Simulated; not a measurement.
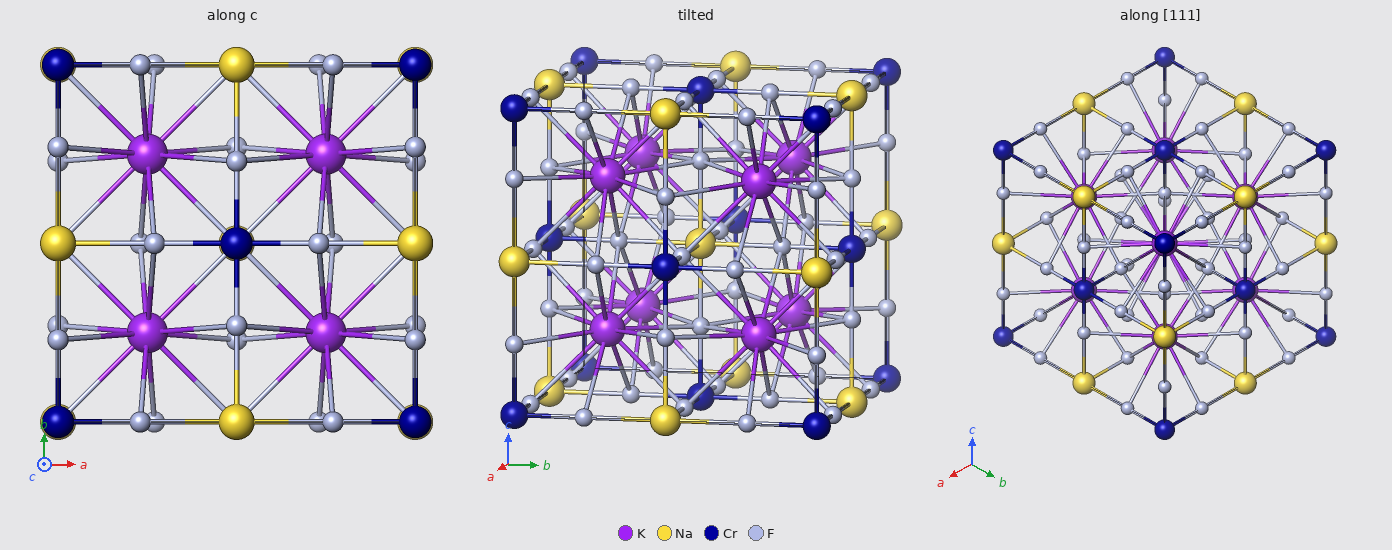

The crystal in a ball-and-stick representation, seen along the c axis, slightly off an axis and along [111]. One conventional unit cell is framed, with atoms on its boundary repeated.

The bonds drawn are Cr–F up to 2.44 Å, F–K up to 3.38 Å, F–Na up to 2.86 Å (cut-off distances).

The composition is K2NaCrF6.

**Structure type?**

Double perovskite (elpasolite, K₂NaAlF₆ type).

**Describe the environment of the F atoms.**

Each F has four K, one Na and one Cr in a distorted octahedral arrangement.

**Describe the bonded network.**

With all bonds counted the structure is a three-dimensional framework. Leaving out the bonds to K and Na, what remains is separate CrF6 groups.

Its origin is a measured structure from the Crystallography Open Database. Earlier steps of the study may have refined or changed the cell and positions. It went into a calculation with the program.

Timing: the run behind this (10 atoms in its input, 3 SCF iterations) took 38 s of wall time on 2 threads (processor not recorded). The command was `dft run input.yaml --threads 2 --pin off --max-ram 5120MiB --backend cpu --events-out ev --progress --plain --runs-dir out`. The program was a development build.
